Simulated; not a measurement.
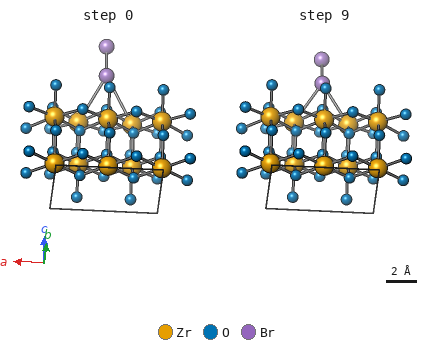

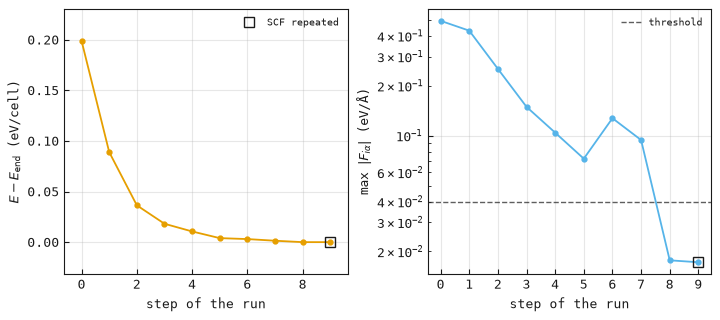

First and last geometry of a constrained relaxation of a slab of composition Zr4BrO8 (cut from the Fm-3m phase), with the history of the run. Style: ball-and-stick. Shown: the cell of the calculation, outlined in the plane, without the vacuum (origin shifted), from a free direction.

Case: 1 Br2 a cell, upright, over a top O site. The slab is the (1 1 0) face of ZrO2 with Br2 on it. 12 atoms are held fixed.

These are results of DFT PBE, scalar-relativistic, plane waves, PAW, not measurements. (plane-wave cutoff 420 eV; k-point mesh 2 × 3 × 1; occupations gaussian; smearing width 0.05 eV; no spin polarisation; dipole correction; atoms relaxed in a fixed cell; force threshold 0.04 eV/Å; at most 100 steps)

Did the run converge, and what did it change?

Answer. It converged. The largest move is that of a Br atom, 0.94 Å at 58° to the normal (−c side). By element the largest moves are Br 0.94 Å, O 0.09 Å, Zr 0.06 Å. The cell stays as it was. Some distances before and after: Br–O 2.800 → 2.363 Å, Br–Zr 3.754 → 3.321 Å, Zr–Zr 3.433 → 3.511 Å, O–Zr 2.393 → 2.337 Å. Bond angles that change, for instance: O–Zr–O 116.3° → 111.7°, O–Zr–O 166.9° → 170.6°, Zr–O–Zr 110.5° → 114.2°. Over 8 accepted moves (9 points after the start) the energy falls by 0.199 eV per cell of the calculation. The largest force component left free by the constraints goes from 0.49 to 0.017 eV/Å. 1 step only repeated the SCF at the same geometry. The run took 3.1 min on 4 threads of Intel(R) Xeon(R) Platinum 8259CL CPU @ 2.50GHz (Skylake/Cascade Lake) (shared host), peak memory 2.2 GiB.

Limits of the set-up: the periodic images lie only 5.1 Å apart, so the values are limited by the cell's size.
